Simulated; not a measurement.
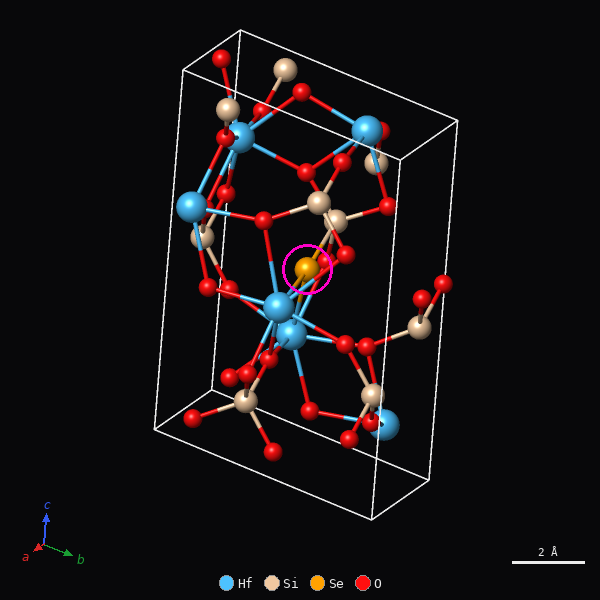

Shown here is a ball-and-stick view of the crystal, taken slightly off an axis. The supercell is drawn as a box. The host is HfSiO4, in a cell of 36 sites, and the cell is neutral. A ring marks the defect's site.

Identify the point defect.

Selenium on an oxygen site (a substitutional impurity). It is bonded to two Hf and one Si (about 2.4 to 2.6 Å to Hf, 2.1 Å to Si). Some metal-metal contacts may not be counted.

The atoms were relaxed in the host's cell with DFT PBE, scalar-relativistic, plane waves, PAW.

Run time: the PBE relaxation behind this (36 atoms in its input) took 58 s (wall time) on 8 threads of Arm Neoverse V1, with a peak memory of 2.3 GiB. The machine was shared, and the program was a development build.
